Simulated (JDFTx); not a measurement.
**Energy of CoO along an even scaling of the cell**

System: CoO (2 atoms in the cell).
Method: Kohn-Sham DFT of a periodic cell, PBEsol, PseudoDojo-SR-PBEsol-0.4.1-standard, spin-polarised (JDFTx 1.7.0 (patched build)).

The 7 runs differ only in the geometry, by an even scaling of the cell at fixed fractional positions. The structure derives from an entry of the Crystallography Open Database.

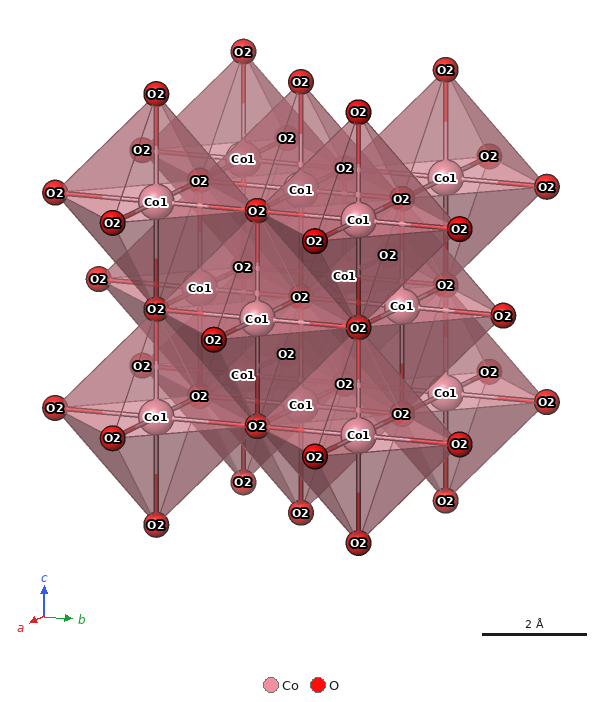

Figure 1. The structure of run 4 (polyhedral view of the cell 4 times as large as that of the calculation, set on its symmetry axes, seen slightly off an axis; polyhedra are completed across the faces of the cell; atoms are numbered from 1 in the order of the input). An atom can appear more than once, as a periodic image.

### Input of run 4
```
lattice \
    0.0000000000     4.0279512346     4.0279512346 \
    4.0279512346     0.0000000000     4.0279512346 \
    4.0279512346     4.0279512346     0.0000000000
coords-type Lattice
ion Co     0.0000000000     0.0000000000     0.0000000000 1
ion O      0.5000000000     0.5000000000     0.5000000000 1

ion-species pseudo/Co.upf
ion-species pseudo/O.upf
elec-cutoff 48 384
elec-ex-corr gga-PBEsol
kpoint-folding 11 11 11
elec-smearing Fermi 0.0018374661
elec-n-bands 19
spintype z-spin
initial-magnetic-moments Co 2
elec-initial-magnetization 2 no
electronic-SCF nIterations 100 energyDiffThreshold 1e-09
electronic-minimize nIterations 30 energyDiffThreshold 1e-7
forces-output-coords Cartesian

dump-name run.$VAR
dump End Ecomponents EigStats BandEigs Kpoints Forces Stress
```

Command:
```bash
jdftx -c 1 -i CoO.in -o CoO.out
```

Lattice vectors (Å) and fractional positions of run 4:
```
   0.000000    2.131500    2.131500
   2.131500    0.000000    2.131500
   2.131500    2.131500    0.000000
Co  0.000000  0.000000  0.000000
O   0.500000  0.500000  0.500000
```

Run 3 differs from it as follows:
```diff
-    0.0000000000     4.0279512346     4.0279512346 \
-    4.0279512346     0.0000000000     4.0279512346 \
-    4.0279512346     4.0279512346     0.0000000000
+    0.0000000000     4.0009171903     4.0009171903 \
+    4.0009171903     0.0000000000     4.0009171903 \
+    4.0009171903     4.0009171903     0.0000000000
```

### Results, with one run withheld

| run | volume per atom (Å³) | free energy per atom, from the lowest run given (meV) | pressure (GPa) |
| --- | --- | --- | --- |
| 1 | 9.103 | 0.00 | −0.64 |
| 2 | 9.297 | 2.98 | −4.38 |
| 3 | 9.490 | ? | ? |
| 4 | 9.684 | 21.72 | −11.11 |
| 5 | 9.878 | 36.92 | −14.11 |
| 6 | 10.071 | 55.60 | −16.83 |
| 7 | 10.265 | 77.39 | −19.27 |

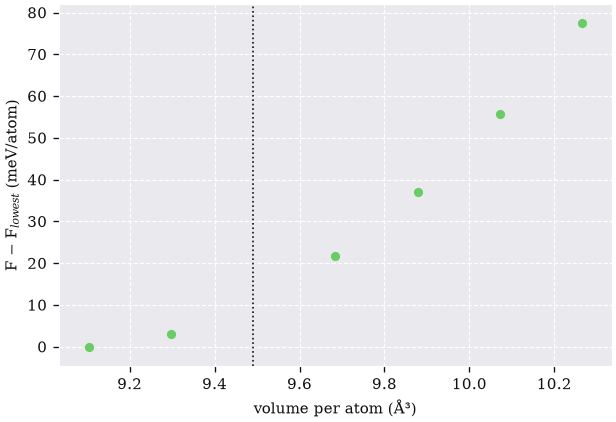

Figure 2. Free energy per atom of the runs given; the dotted line marks run 3.

Estimate the energy of run 3 from the others.

A cubic polynomial in V^(−2/3) (the Birch–Murnaghan form), fitted to the 6 runs given, misses them by at most 0.06 meV per atom. With x = V^(−2/3) − 0.21984 Å⁻², it reads F = 22.961 − 4682.9 x + 2.443e+05 x² − 5.8695e+05 x³ (meV per atom). At run 3 it gives 10.29 meV per atom, and the run itself gives 10.31. The slope of the fit gives a pressure −dF/dV of −7.81 GPa there, and the run prints −7.84 GPa. The fit has no minimum inside this range.

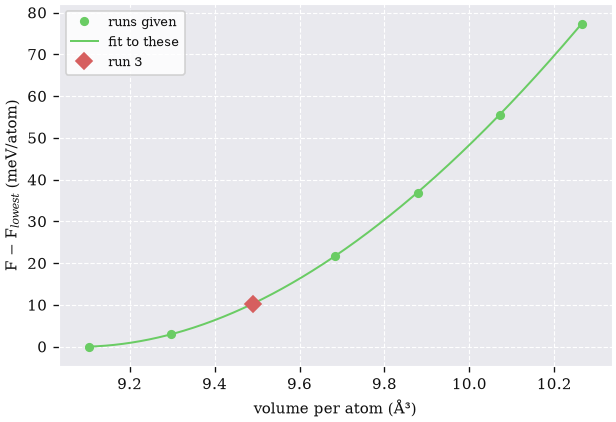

Figure 3. The fit and the withheld run.

### Some lines of the output (run 3)
```
[...]
unit cell volume = 128.088
     Etot =     -158.3608050569167176
        F =     -158.3619395172082136
	HOMO-LUMO gap: +0.000742
	Optical gap  : +0.000853 at state 101 ( [ +0.090909 +0.272727 -0.181818 ] spin -1 )
```

Time and hardware: 7 timed runs behind this (PBEsol equation of state; inputs of 2 atoms) took 82 s to 2.1 min of wall time each (median 93 s), on one thread of AMD EPYC 9R45 (Zen 5). The hosts were shared with other jobs.
